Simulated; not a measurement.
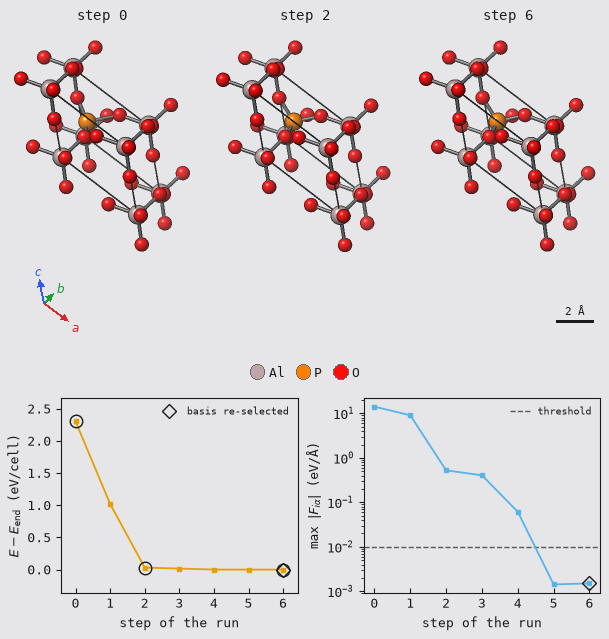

Frames of a relaxation of solid AlPO4 (set up in P1), marked on the history of the run. The picture is a ball-and-stick view of the cell of the calculation, seen slightly off an axis.

Theory: DFT PBE, scalar-relativistic, plane waves, PAW. (plane-wave cutoff 420 eV; k-point mesh 6 × 6 × 6; occupations gaussian; smearing width 0.05 eV; no spin polarisation; cell and atoms relaxed; force threshold 0.01 eV/Å; at most 80 steps)

**What happens along the run?**

The atom that moves furthest relative to the cell is the P atom (0.25 Å along [3 3 2]). Largest moves by element: P 0.25 Å, O 0.05 Å, Al 0.05 Å. Cell: a 5.175 → 5.180 Å (+0.1 %), b 5.175 → 5.176 Å (0.0 %), c 5.175 → 5.177 Å (0.0 %). Volume +0.1 %. Among the contacts that change: O–P 1.803 → 1.541 Å, O–P 1.378 → 1.541 Å, O–P 1.442 → 1.541 Å, O–P 1.621 → 1.541 Å. Bond angles that change, for instance: O–P–O 128.0° → 110.6°, O–P–O 95.4° → 110.6°, O–P–O 100.5° → 108.9°. The space group (tolerance 0.01 Å) goes from P1 (No. 1) to I-4 (No. 82). Over 5 accepted moves (6 points after the start) the energy falls by 2.303 eV per cell of the calculation. Largest force component: 14 eV/Å at the start, 0.0015 eV/Å at the end. Pressure: 6.28 GPa at the start and 0.00 GPa at the end. At 1 point the geometry stayed and the basis and grid were re-selected for the new cell (energy shift of 0.3 meV per cell of the calculation at most each time). From step 0 to 2: the P atom moves most (0.25 Å), volume −0.4 %, energy −2.271 eV per cell of the calculation. From step 2 to 6: an O atom moves most (0.05 Å), volume +0.5 %, energy −31.8 meV per cell of the calculation.

```
step  E − E(0), meV/atom  largest force component, eV/Å  pressure, GPa  volume, Å³/atom                      note
   0                0.00                        14.2229           6.28           16.034                          
   1             -213.76                         9.0944           1.48           16.091                          
   2             -378.49                         0.5251           2.93           15.972                          
   3             -381.01                         0.4062          -1.19           16.083                          
   4             -383.69                         0.0613          -0.10           16.052                          
   5             -383.73                         0.0014           0.00           16.051                          
   6             -383.78                         0.0015           0.00           16.051  same geometry, new basis
```

Timing: the PBE cell relaxation behind this (6 atoms in its input) needed 3.2 min of wall time on 2 threads of Arm Neoverse N1, with a peak memory of 0.5 GiB. Launch command: `dft run input.yaml --threads 2 --pin off --max-ram 5120MiB --backend cpu --events-out ev --progress --plain --runs-dir out`. The host was shared with other jobs. The program was a development build.
